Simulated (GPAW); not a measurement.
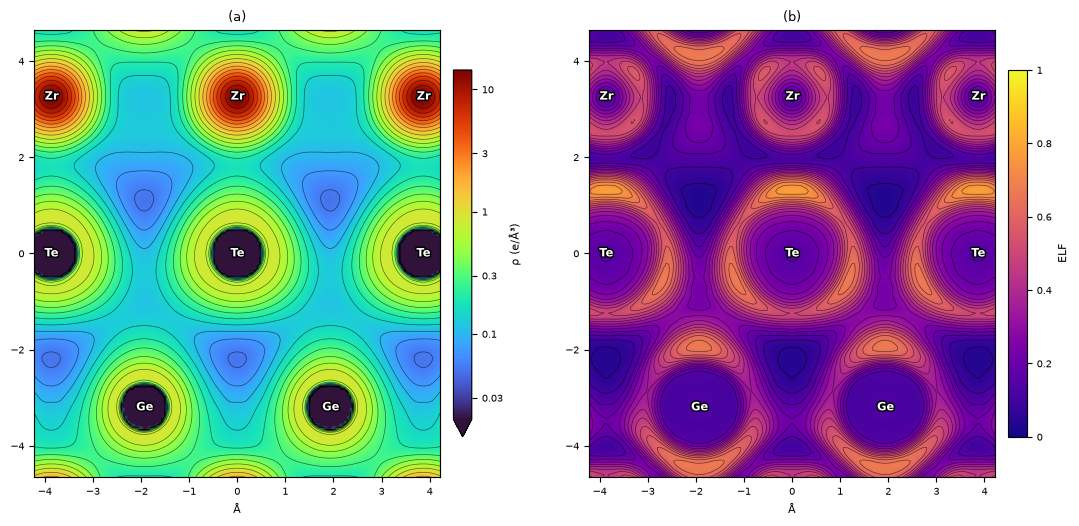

Figure 1: ZrGeTe. (a) valence electron density; (b) electron localisation function on the (010) plane of the conventional cell.

Space group P4/nmm; not relaxed (largest force 0.5 eV/Å); computed pressure about 2 GPa in this cell.

Level of theory: Kohn-Sham DFT of a periodic cell, PBE, GPAW PAW data sets (gpaw-data 1.2.1) (GPAW).

> Interpret the plot.

The section cuts through Te, Zr and Ge sites. Zr–Te (3.26 Å): the density is about 0.2 e/Å³ at the midpoint, with its minimum of 0.17 e/Å³ about 1.4 Å from Zr; the ELF peaks at about 0.80 in the valence shell of Te, 1.3 Å from its nucleus, and drops to about 0.10 between the two atoms. Between the atoms the lowest density in this plane is 0.05 e/Å³. The features right at Zr lie inside the PAW spheres, where the map follows smoothed inner orbitals and isn't to be read closely.

The PBE single point behind this (6 atoms in its input) took 49 s on one thread of Intel Xeon Platinum 8375C (Ice Lake). The host was shared, so the time is rough.
